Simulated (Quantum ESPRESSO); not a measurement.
**Run report: Te, single-point calculation (part 2 of 2)**

Te (P3₁21, 3 atoms in the cell); Kohn-Sham DFT of a periodic cell, PBEsol, GBRV 1.5 PBEsol, no spin polarisation (Quantum ESPRESSO 7.5); cutoff 612.26 eV, 7×7×5 k-mesh, fermi-dirac of 0.05 eV. The structure derives from an entry of the Crystallography Open Database.

Geometry of the input (Å; fractional positions):
```
4.4540  0.0000  0.0000
-2.2270  3.8573  0.0000
0.0000  0.0000  5.9240
Te 0.7310  0.7310  0.0000
Te -0.0000  0.2690  0.6667
Te 0.2690  0.0000  0.3333
```

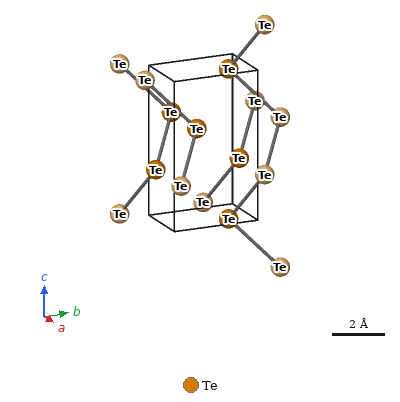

The input geometry (ball-and-stick view of the cell of the calculation, seen slightly off an axis; neighbours outside the cell are drawn fainter).

Log, continued:
```
          k = 0.0000 0.1568 0.1429 (  3481 PWs)   bands (ev):

    -7.4705  -5.4957  -3.4250   2.0939   2.1468   2.9868   4.7803   4.9458
     5.1045   6.5106   6.5506   7.2902   9.8271  11.6055  11.7478

          k = 0.0000 0.1568 0.2858 (  3503 PWs)   bands (ev):

    -7.0511  -6.3832  -2.7381   1.8455   2.5878   3.1238   4.2283   4.5403
     4.7501   6.5739   6.7717   7.5679   9.9278  10.9129  11.7325

          k = 0.0000 0.3136 0.0000 (  3482 PWs)   bands (ev):

    -7.2346  -4.7215  -4.3267   1.1415   1.8482   2.4091   3.9756   4.9299
     5.1019   6.7032   6.9140   8.1386   9.3417  11.4310  12.5961

          k = 0.0000 0.3136 0.1429 (  3495 PWs)   bands (ev):

    -7.0952  -5.4209  -3.6888   0.9879   1.5889   2.5242   4.6505   4.8089
     5.3775   6.5239   7.0369   7.2473   9.1762  12.1717  12.8808

          k = 0.0000 0.3136 0.2858 (  3508 PWs)   bands (ev):

    -6.7049  -6.1468  -3.3367   0.9819   1.9591   2.7115   3.9704   4.1654
     5.1870   6.9484   7.5039   7.7165   9.8008  11.7910  12.6105

          k = 0.0000 0.4704 0.0000 (  3480 PWs)   bands (ev):

    -6.7867  -5.1084  -4.2456   1.0169   1.4838   2.2027   2.7003   4.8714
     5.0943   6.6933   6.7740   8.7500   9.4203  12.8545  14.1265

          k = 0.0000 0.4704 0.1429 (  3499 PWs)   bands (ev):

    -6.6625  -5.4261  -4.0443   0.6401   1.3250   2.2704   3.9969   4.4919
     4.5906   6.8366   7.4257   8.3157   9.1049  12.9353  13.8733

          k = 0.0000 0.4704 0.2858 (  3499 PWs)   bands (ev):

    -6.3569  -5.8653  -3.9737   0.2897   1.8687   2.4344   3.6258   3.9245
     5.6087   6.6859   7.5300   8.3017  10.0473  11.5692  14.1633

          k = 0.1358 0.2352 0.0000 (  3473 PWs)   bands (ev):

    -7.3535  -4.5954  -4.3969   1.3983   1.6855   2.9456   4.1728   4.8087
     4.8329   7.0254   7.2265   7.5848  10.1167  10.3036  12.4390

          k = 0.1358 0.2352 0.1429 (  3486 PWs)   bands (ev):

    -7.2192  -5.3876  -3.6902   1.4537   1.8319   2.8436   3.7633   4.4827
     5.4098   6.7190   7.3364   7.8447   9.9702  10.9342  12.3664

          k = 0.1358 0.2352 0.2858 (  3521 PWs)   bands (ev):

    -6.8252  -6.1918  -3.1959   1.4979   2.1092   2.6622   3.5188   4.5009
     4.9743   6.6473   7.7581   8.1270  10.2705  11.0936  12.0984

          k = 0.1358 0.3920 0.0000 (  3508 PWs)   bands (ev):

    -6.9200  -4.8732  -4.3906   1.0928   1.3816   2.5211   3.3581   4.1262
     4.3938   7.4234   7.6863   8.6931   9.5485  11.0973  13.4324

          k = 0.1358 0.3920 0.1429 (  3504 PWs)   bands (ev):

    -6.7925  -5.3585  -4.0076   0.7440   1.4816   2.3986   3.3318   4.6243
     5.1079   6.8728   7.6064   8.1527   9.6860  11.5298  13.4165

          k = 0.1358 0.3920 0.2858 (  3507 PWs)   bands (ev):

    -6.4459  -5.9446  -3.7878   0.6333   1.5732   2.1121   3.5393   5.0198
     5.5937   6.5554   7.1710   8.3537  10.1655  12.0346  12.6691

          k = 0.1358 0.5488 0.0000 (  3525 PWs)   bands (ev):

    -6.6375  -5.1178  -4.3831   1.1390   1.4170   2.4086   2.4535   4.1298
     4.1934   7.4356   7.7541   9.3213   9.4758  12.4613  13.3977

          k = 0.1358 0.5488 0.1429 (  3513 PWs)   bands (ev):

    -6.5351  -5.3291  -4.2894   0.8290   1.2199   2.3459   3.1901   3.6963
     5.1857   6.8128   8.1389   8.7854   9.7391  12.4830  13.3236

          k = 0.1358 0.5488 0.2858 (  3496 PWs)   bands (ev):

    -6.2636  -5.7362  -4.1734   0.3713   1.3575   1.8975   3.7997   4.7975
     5.2865   6.9835   7.3919   8.2551  10.3434  11.6603  13.6149

          k = 0.2716 0.4704 0.0000 (  3521 PWs)   bands (ev):

    -6.5862  -4.9221  -4.6490   1.3148   1.3296   2.5803   2.9662   3.2466
     3.3861   8.4061   8.7373   8.9182  10.4514  11.0645  12.8249

          k = 0.2716 0.4704 0.1429 (  3514 PWs)   bands (ev):

    -6.4823  -5.2639  -4.3998   0.8095   1.3301   2.0904   2.9088   4.0290
     4.6385   7.7105   8.1600   8.8364  10.6625  11.1273  12.8818

          k = 0.2716 0.4704 0.2858 (  3505 PWs)   bands (ev):

    -6.1914  -5.7396  -4.1936   0.6511   0.9197   1.3195   4.2420   5.2985
     5.7305   6.5031   7.3068   7.9129  11.1402  11.8112  12.6672

          k = 0.0000 0.1568-0.1429 (  3481 PWs)   bands (ev):

    -7.4729  -5.4778  -3.4656   2.0075   2.6970   3.0764   4.1806   4.4607
     4.6997   7.0042   7.1300   7.5387  10.4256  11.0855  11.4626

          k = 0.0000 0.1568-0.2858 (  3503 PWs)   bands (ev):

    -7.0566  -6.3730  -2.7626   1.9249   2.9011   3.1807   3.8756   4.1591
     4.5643   6.8923   7.2210   7.4414  10.2559  10.8858  11.4871

          k = 0.0000 0.3136-0.1429 (  3495 PWs)   bands (ev):

    -7.1133  -5.2927  -3.9117   1.5393   2.0690   2.7104   3.0513   4.2672
     4.6726   7.1494   7.7481   8.7252  10.1673  11.2767  12.0492

          k = 0.0000 0.3136-0.2858 (  3508 PWs)   bands (ev):

    -6.7453  -6.0713  -3.4464   1.3308   2.3931   2.6077   3.6604   3.7135
     4.3021   7.4812   8.0243   8.4988  10.6338  11.1668  11.8888

          k = 0.0000 0.4704-0.1429 (  3499 PWs)   bands (ev):

    -6.6923  -5.2634  -4.2596   1.1190   1.3987   2.3418   3.0326   4.3266
     4.5650   6.9722   7.6544   9.2084   9.4749  12.2567  13.4898

          k = 0.0000 0.4704-0.2858 (  3499 PWs)   bands (ev):

    -6.4126  -5.7548  -4.0790   0.4638   2.0340   2.3824   3.5387   3.8523
     4.6543   7.5691   7.8759   8.4097  10.3549  11.1674  13.6755

          k =-0.1358 0.3920-0.1429 (  3504 PWs)   bands (ev):

    -6.8105  -5.2421  -4.1714   1.1116   1.5701   2.5223   2.9049   3.8478
     5.3534   6.7425   7.9489   9.0593  10.0271  11.1544  12.8733

          k =-0.1358 0.3920-0.2858 (  3507 PWs)   bands (ev):

    -6.4846  -5.8720  -3.8632   0.8957   1.5013   2.0542   3.8004   4.5355
     4.8134   7.2406   7.7997   8.3327  10.6661  11.3045  11.9232

     the Fermi energy is     6.0560 ev

!    total energy              =     -79.30191020 Ry
     estimated scf accuracy    <          2.0E-10 Ry
     smearing contrib. (-TS)   =      -0.00000896 Ry
     internal energy E=F+TS    =     -79.30190124 Ry

     The total energy is F=E-TS. E is the sum of the following terms:
     one-electron contribution =      10.08836937 Ry
     hartree contribution      =       3.16018143 Ry
     xc contribution           =     -42.93582710 Ry
     ewald contribution        =     -49.61462494 Ry

     convergence has been achieved in   8 iterations

     Forces acting on atoms (cartesian axes, Ry/au):

     atom    1 type  1   force =    -0.00382074   -0.00661772    0.00000000
     atom    2 type  1   force =    -0.00382074    0.00661772    0.00000000
     atom    3 type  1   force =     0.00764148    0.00000000    0.00000000

     Total force =     0.013235     Total SCF correction =     0.000017

     Computing stress (Cartesian axis) and pressure

          total   stress  (Ry/bohr**3)                   (kbar)     P=       -9.66
  -0.00007239   0.00000000   0.00000000          -10.65        0.00        0.00
  -0.00000000  -0.00007239   0.00000000           -0.00      -10.65        0.00
   0.00000000   0.00000000  -0.00005222            0.00        0.00       -7.68

=------------------------------------------------------------------------------=
   JOB DONE.
=------------------------------------------------------------------------------=
```

File pp_density.out:
```
This program is part of the open-source Quantum ESPRESSO suite
     for quantum simulation of materials; please cite
         "P. Giannozzi et al., J. Phys.:Condens. Matter 21 395502 (2009);
         "P. Giannozzi et al., J. Phys.:Condens. Matter 29 465901 (2017);
         "P. Giannozzi et al., J. Chem. Phys. 152 154105 (2020);
          URL
     in publications or presentations arising from this work. More details at

     ./tmp/pwscf.save/

     IMPORTANT: XC functional enforced from input :
     Exchange-correlation= PBESOL
                           (   1   4  10   8   0   0   0)
     Any further DFT definition will be discarded
     Please, verify this is what you really want

     G-vector sticks info
     --------------------
     sticks:   dense  smooth     PW     G-vecs:    dense   smooth      PW
     Sum        1765     871    253                79399    27857    4333

     Using Slab Decomposition

     Calling punch_plot, plot_num =   0
     Writing data to file  density.dat
     Reading data from file  density.dat

     Writing data to be plotted to file density.cube
     Plot Type: 3D                     Output format: Gaussian cube

=------------------------------------------------------------------------------=
   JOB DONE.
=------------------------------------------------------------------------------=
```

File pp_potential.out:
```
This program is part of the open-source Quantum ESPRESSO suite
     for quantum simulation of materials; please cite
         "P. Giannozzi et al., J. Phys.:Condens. Matter 21 395502 (2009);
         "P. Giannozzi et al., J. Phys.:Condens. Matter 29 465901 (2017);
         "P. Giannozzi et al., J. Chem. Phys. 152 154105 (2020);
          URL
     in publications or presentations arising from this work. More details at

     ./tmp/pwscf.save/

     IMPORTANT: XC functional enforced from input :
     Exchange-correlation= PBESOL
                           (   1   4  10   8   0   0   0)
     Any further DFT definition will be discarded
     Please, verify this is what you really want

     G-vector sticks info
     --------------------
     sticks:   dense  smooth     PW     G-vecs:    dense   smooth      PW
     Sum        1765     871    253                79399    27857    4333

     Using Slab Decomposition

     Calling punch_plot, plot_num =  11
     Writing data to file  potential.dat
     Reading data from file  potential.dat

     Writing data to be plotted to file potential.cube
     Plot Type: 3D                     Output format: Gaussian cube

=------------------------------------------------------------------------------=
   JOB DONE.
=------------------------------------------------------------------------------=
```

Results in brief:

```csv
quantity,value
outcome,converged
space group (tolerance 0.01 Å),P3₁21 (152)
electrons treated,18
free energy,−1078.9575 eV
Fermi energy,6.056 eV
gap on the k-point mesh,0.58 eV
pressure,−0.97 GPa
largest force (length of the vector),0.196 eV/Å
hardware,"2 threads of AMD EPYC (Zen 3), 192 GiB of memory available, shared host"
wall time,33 s (CPU time 57 s)
peak memory,0.32 GiB
```
